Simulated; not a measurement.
## Geometry relaxation, with input and output: Hf$_{2}$S (part 2 of 2)

Continued. System: Hf$_{2}$S (C2/c, 6 atoms in the cell). Method: DFT PBEsol, scalar-relativistic, plane waves, PAW, no spin polarisation; cutoff 420 eV, 12×12×4 k-mesh, Gaussian smearing of 0.1 eV. The structure derives from a Materials Project entry. It belongs to a series of runs on one base structure; here: shear of c along a, cell held, atoms relaxed: +1.5 %.

Geometry of the input (Å; fractional positions):
```
3.3465  0.0000  0.0000
-1.6733  2.8982  0.0000
0.1750  0.0000  11.6642
Hf 0.6667  0.3333  0.8986
Hf 0.3333  0.6667  0.3986
Hf 0.6667  0.3333  0.6014
Hf 0.3333  0.6667  0.1014
S  -0.0000  0.0000  0.7500
S  -0.0000  0.0000  0.2500
```

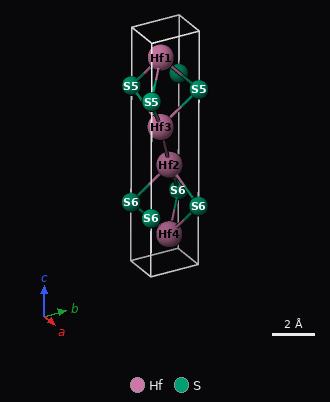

**Figure 1.** The geometry at step 2 of the log (ball-and-stick view of the cell of the calculation, seen slightly off an axis; atoms are numbered from 1 in the order of the input).

**The program's output, continued**
```
SCF iter   1: F=—  HF=-64168.530189 eV  |F-HF|=—  |Δ(HF+E_count)|=         —  Δρ=6.94e-4  dr2=1.43e-4  ethr=1.40e-6  ⟨swp⟩=3.0  Hψ=23358  notcnv=0  defer=848
preconditioner: auto → Kerker (q_TF=auto, 2.740 Å⁻¹)  [metal: Δε(μ)=0.003 eV  Ē_g=17.083 eV  σ=0.100 eV  W_gap=0.01  n_scr=52 (ndim 8)  ℏωp=36.3 eV  f_vac=0.000  D(μ)=2.93/eV (n_scr^D=8)]
SCF iter   2: F=—  HF=-64168.530165 eV  |F-HF|=—  |Δ(HF+E_count)|=   2.34e-5  Δρ=3.76e-4  dr2=4.80e-5  ethr=1.23e-7  ⟨swp⟩=1.0  Hψ=13284  notcnv=0  defer=847
SCF iter   3: F=—  HF=-64168.530196 eV  |F-HF|=—  |Δ(HF+E_count)|=   3.09e-5  Δρ=3.59e-5  dr2=1.06e-6  ethr=4.13e-8  ⟨swp⟩=2.0  Hψ=19853  notcnv=0  defer=847
SCF iter   4: F=—  HF=-64168.530196 eV  |F-HF|=—  |Δ(HF+E_count)|=   1.64e-8  Δρ=9.40e-6  dr2=1.06e-7  ethr=9.15e-10  ⟨swp⟩=2.0  Hψ=17208  notcnv=0  defer=847
SCF iter   5: F=-64168.530196 eV  HF=-64168.530196 eV  |F-HF|=6.02e-8  |Δ(HF+E_count)|=   6.83e-8  Δρ=5.49e-6  dr2=3.42e-8  ethr=7.30e-11  ⟨swp⟩=13.6  Hψ=88975  notcnv=0
SCF 3 converged in 5 iterations: F = -64168.530196 eV  dr2 = 3.42e-8
relax step   3: F+E_penalty+E_count = -64168.53019599 eV  Δ(F+E_penalty+E_count) = -3.209e-4 eV  max|allowed force component| = 8.448e-3 eV/Å  Δτ_max = 0.0066 Å  (5 SCF iters, accepted)
SCF iter   1: F=—  HF=-64168.530222 eV  |F-HF|=—  |Δ(HF+E_count)|=         —  Δρ=3.61e-4  dr2=3.84e-5  ethr=3.74e-7  ⟨swp⟩=3.0  Hψ=23570  notcnv=0  defer=76
preconditioner: auto → Kerker (q_TF=auto, 2.740 Å⁻¹)  [metal: Δε(μ)=0.002 eV  Ē_g=17.083 eV  σ=0.100 eV  W_gap=0.01  n_scr=52 (ndim 8)  ℏωp=36.3 eV  f_vac=0.000  D(μ)=2.93/eV (n_scr^D=8)]
SCF iter   2: F=—  HF=-64168.530247 eV  |F-HF|=—  |Δ(HF+E_count)|=   2.53e-5  Δρ=1.95e-4  dr2=1.25e-5  ethr=3.31e-8  ⟨swp⟩=1.0  Hψ=13284  notcnv=0  defer=72
SCF iter   3: F=—  HF=-64168.530245 eV  |F-HF|=—  |Δ(HF+E_count)|=   1.52e-6  Δρ=1.90e-5  dr2=2.75e-7  ethr=1.08e-8  ⟨swp⟩=2.0  Hψ=19707  notcnv=0  defer=72
SCF iter   4: F=—  HF=-64168.530245 eV  |F-HF|=—  |Δ(HF+E_count)|=   2.36e-8  Δρ=9.10e-6  dr2=7.47e-8  ethr=5.52e-11  ⟨swp⟩=13.4  Hψ=99869  notcnv=0
SCF iter   5: F=-64168.530245 eV  HF=-64168.530245 eV  |F-HF|=5.63e-9  |Δ(HF+E_count)|=   8.94e-8  Δρ=3.62e-6  dr2=1.44e-8  ethr=5.52e-11  ⟨swp⟩=9.0  Hψ=80460  notcnv=0
SCF 4 converged in 5 iterations: F = -64168.530245 eV  dr2 = 1.44e-8
  greatest PAW one-centre occupation: 0.998 electrons in one spin orbital (limit 2), on the Hf atom at site 2 (counted from 0), in its partial waves of l = 3
relax step   4: F+E_penalty+E_count = -64168.53024527 eV  Δ(F+E_penalty+E_count) = -4.928e-5 eV  max|allowed force component| = 3.291e-3 eV/Å  Δτ_max = 0.0035 Å  (5 SCF iters, accepted)
SCF converged after 5 iterations
Free energy (F): -64168.530245 eV
Harris-Foulkes:  -64168.530245 eV  (|F-HF|=5.63e-9)
Internal energy: -64168.515594 eV  (E = F + TS)
E sigma→0 (E₀):  -64168.522920 eV
Entropy (-TS):   -0.014651 eV (-2.442 meV/atom)
Fermi energy:    18.733577 eV
--- Per-component energies (eV) ---
  E_band       = 118.404244
  E_kinetic    = 1916.252661
  E_local      = -22001.304687  (includes V_loc(G=0)·N_el)
  E_nonlocal   = -4898.422664
  E_hartree    = 10337.764472
  E_xc         = -1386.872778
  E_vxc        = -1243.815545  (∫ρ·V_xc dr)
  E_paw        = -28396.506922  (= ΣΔE_a)
  E_vpaw       = 5670.166619  (= ΣTr[D̂ρ^β])
  E_aug_tail   = -0.000002  (compensation charges beyond the density's cutoff)
  E_ewald      = -19744.553939
  E_core_change = 5.128265  (= ΣΔE_core)
  E_smearing   = -0.014651  (= −TS)
  E_closure    = -0.000000  (closes the sum)
  Σ components = -64168.530245   (vs F -64168.530245, Δ=0.00e0)
--- Forces (eV/Å), atoms counted from 1 ---
  atom   1  Hf    -0.00329103     0.00230220     0.00041111
  atom   2  Hf    -0.00329103    -0.00230220     0.00041111
  atom   3  Hf     0.00329103     0.00230220    -0.00041111
  atom   4  Hf     0.00329103    -0.00230220    -0.00041111
  atom   5  S     -0.00000000     0.00106747    -0.00000000
  atom   6  S      0.00000000    -0.00106747     0.00000000
  max |Σ_I F_I| component: 8.67e-19 eV/Å
--- Stress (GPa, compression-positive) ---
       -0.027740       0.000000      -1.569382
        0.000000       0.029839       0.000000
       -1.569381       0.000000       0.056173
  P = ⅓ Tr σ = 0.0194 GPa (0.194 kbar)
--- Band table (eV; the first three rows and the last of 164) ---
  k-point 0: bands = ["-43.3692", "-43.3656", "-43.3218", "-43.3181", "-12.4495", "-12.3138", "-11.9860", "-11.8836", "-11.8830", "-11.8692", "-11.8687", "-11.8373", "-11.7850", "-11.7848", "-11.7702", "-11.7697", "3.2388", "3.3691", "6.6552", "6.6579", "6.6579", "6.6685", "6.6702", "6.6702", "6.6714", "6.6715", "6.6768", "6.6768", "6.6817", "6.6823", "6.6941", "6.7000", "6.7028", "6.7041", "6.7042", "6.7051", "6.7052", "6.7069", "6.7119", "6.7123", "6.7197", "6.7197", "6.7459", "6.7460", "6.7496", "6.7496", "10.7686", "11.6968", "14.1961", "15.2536", "15.2542", "15.4470", "15.4483", "15.6454", "17.2252", "18.6036", "18.7071", "19.1970", "19.1986", "19.2836", "19.2847", "19.5654", "19.5663", "20.5918", "20.5950", "21.3276", "21.7071", "21.7203", "21.9769", "22.0053"]
  k-point 1: bands = ["-43.3687", "-43.3661", "-43.3212", "-43.3186", "-12.4340", "-12.3404", "-11.9575", "-11.8826", "-11.8820", "-11.8705", "-11.8700", "-11.8546", "-11.7838", "-11.7836", "-11.7711", "-11.7707", "3.2574", "3.3495", "6.6563", "6.6593", "6.6593", "6.6651", "6.6677", "6.6677", "6.6723", "6.6723", "6.6760", "6.6760", "6.6826", "6.6848", "6.6922", "6.6978", "6.7047", "6.7054", "6.7058", "6.7065", "6.7068", "6.7078", "6.7117", "6.7120", "6.7181", "6.7182", "6.7460", "6.7460", "6.7496", "6.7496", "10.8756", "11.5162", "14.4432", "15.2800", "15.2807", "15.4168", "15.4180", "15.4516", "17.3123", "18.0406", "19.1241", "19.1288", "19.2200", "19.2211", "19.3885", "19.8280", "19.8298", "20.6658", "20.6659", "20.8809", "21.3455", "21.3507", "21.7930", "21.8007"]
  k-point 2: bands = ["-43.3675", "-43.3675", "-43.3199", "-43.3199", "-12.3921", "-12.3921", "-11.9012", "-11.9012", "-11.8811", "-11.8811", "-11.8717", "-11.8717", "-11.7822", "-11.7822", "-11.7721", "-11.7721", "3.3029", "3.3029", "6.6598", "6.6598", "6.6629", "6.6629", "6.6633", "6.6633", "6.6737", "6.6737", "6.6744", "6.6744", "6.6849", "6.6849", "6.6936", "6.6936", "6.7062", "6.7062", "6.7075", "6.7075", "6.7089", "6.7089", "6.7127", "6.7127", "6.7153", "6.7153", "6.7460", "6.7460", "6.7496", "6.7496", "11.1631", "11.1631", "14.9697", "14.9697", "15.3425", "15.3425", "15.3515", "15.3515", "17.5851", "17.5851", "19.1251", "19.1251", "19.1311", "19.1311", "20.1561", "20.1561", "20.3401", "20.3401", "20.3500", "20.3500", "21.3712", "21.3712", "21.4193", "21.4193"]
  k-point 163: bands = ["-43.3334", "-43.3305", "-43.3171", "-43.3142", "-12.3120", "-12.2639", "-12.2573", "-12.2164", "-12.1510", "-12.1192", "-11.9645", "-11.9620", "-11.9327", "-11.9210", "-11.8951", "-11.8444", "4.4050", "4.4063", "6.6650", "6.6674", "6.6746", "6.6747", "6.6779", "6.6793", "6.6798", "6.6826", "6.6894", "6.6936", "6.6940", "6.6949", "6.6978", "6.6986", "6.7004", "6.7022", "6.7076", "6.7079", "6.7111", "6.7117", "6.7131", "6.7169", "6.7196", "6.7262", "6.7284", "6.7297", "6.7471", "6.7522", "11.8971", "11.9746", "12.9312", "12.9506", "13.1361", "13.3325", "16.5125", "16.8161", "17.4501", "17.5891", "17.7072", "17.8312", "18.9331", "19.3012", "19.8792", "20.3346", "21.2836", "21.4375", "21.9781", "22.4731", "23.1630", "23.4448", "23.8878", "23.9067"]
--- Relaxed structure (4 steps of the walk, 4 accepted, 0 SCFs on fresh bases) ---
  F+E_penalty+E_count = -64168.53024527 eV   max|allowed force component| = 3.291e-3 eV/Å
  atoms:
    - { symbol: Hf, position: [0.6649458217100246, 0.33281765649977674, 0.8986075347200366] }
    - { symbol: Hf, position: [0.33212816521024746, 0.667182343500223, 0.3986075347200366] }
    - { symbol: Hf, position: [0.6678718347897524, 0.33281765649977674, 0.6013924652799632] }
    - { symbol: Hf, position: [0.33505417828997536, 0.667182343500223, 0.1013924652799632] }
    - { symbol: S, position: [-0.0003053068217665558, -0.0006106136435330935, 0.75] }
    - { symbol: S, position: [0.0003053068217665489, 0.0006106136435330935, 0.24999999999999997] }
```

**Trajectory as extended XYZ (Å, eV, eV/Å), 4 frames, from step=1 to step=4**
```
6
Lattice="3.3465 0.0000 0.0000 -1.6733 2.8982 0.0000 0.1750 0.0000 11.6642" Properties=species:S:1:pos:R:3:forces:R:3 step=1 energy=-64168.52979
Hf    1.8305    0.9661   10.4817   -0.0435   0.0004   0.0031
Hf    0.0697    1.9321    4.6496   -0.0435  -0.0004   0.0031
Hf    1.7785    0.9661    7.0147    0.0435   0.0004  -0.0031
Hf    0.0177    1.9321    1.1825    0.0435  -0.0004  -0.0031
S     0.1312    0.0000    8.7482    0.0000  -0.0044   0.0000
S     0.0437    0.0000    2.9161    0.0000   0.0044   0.0000
6
Lattice="3.3465 0.0000 0.0000 -1.6733 2.8982 0.0000 0.1750 0.0000 11.6642" Properties=species:S:1:pos:R:3:forces:R:3 step=2 energy=-64168.52988
Hf    1.8207    0.9627   10.4818    0.0368   0.0066  -0.0065
Hf    0.0600    1.9354    4.6497    0.0368  -0.0066  -0.0065
Hf    1.7883    0.9627    7.0146   -0.0368   0.0066   0.0065
Hf    0.0275    1.9354    1.1825   -0.0368  -0.0066   0.0065
S     0.1312   -0.0034    8.7482    0.0000   0.0032   0.0000
S     0.0437    0.0034    2.9161    0.0000  -0.0032   0.0000
6
Lattice="3.3465 0.0000 0.0000 -1.6733 2.8982 0.0000 0.1750 0.0000 11.6642" Properties=species:S:1:pos:R:3:forces:R:3 step=3 energy=-64168.53020
Hf    1.8249    0.9678   10.4816    0.0036  -0.0084  -0.0004
Hf    0.0641    1.9303    4.6495    0.0036   0.0084  -0.0004
Hf    1.7841    0.9678    7.0148   -0.0036  -0.0084   0.0004
Hf    0.0233    1.9303    1.1827   -0.0036   0.0084   0.0004
S     0.1312    0.0017    8.7482    0.0000  -0.0035   0.0000
S     0.0437   -0.0017    2.9161    0.0000   0.0035   0.0000
6
Lattice="3.3465 0.0000 0.0000 -1.6733 2.8982 0.0000 0.1750 0.0000 11.6642" Properties=species:S:1:pos:R:3:forces:R:3 step=4 energy=-64168.53025
Hf    1.8256    0.9646   10.4816   -0.0033   0.0023   0.0004
Hf    0.0648    1.9336    4.6495   -0.0033  -0.0023   0.0004
Hf    1.7834    0.9646    7.0148    0.0033   0.0023  -0.0004
Hf    0.0226    1.9336    1.1827    0.0033  -0.0023  -0.0004
S     0.1312   -0.0018    8.7482    0.0000   0.0011   0.0000
S     0.0437    0.0018    2.9161    0.0000  -0.0011   0.0000
```

**Results in brief**

| quantity | value |
| --- | --- |
| outcome | converged |
| space group (tolerance 0.01 Å) | C2/c (15) |
| electrons treated | 116 |
| free energy | −64168.5302 eV |
| Fermi energy | 18.734 eV |
| gap on the k-point mesh | none (metallic) |
| pressure | 0.02 GPa |
| final volume | 113.13 Å³ |
| largest force (length of the vector) at the end | 0.004 eV/Å |
| final cell | a = 3.347 Å, b = 3.347 Å, c = 11.666 Å, α = 90.43°, β = 89.14°, γ = 120.00° |
| hardware | 1 thread of Intel Xeon (Granite Rapids), 32 GiB of memory available, shared host |
| wall time | 2.5 min |
| peak memory | 1.1 GiB |

**Notes**

The program warns: the SCF threshold is looser than advised for the printed stress. Spin–orbit coupling is left out, which matters for Hf.
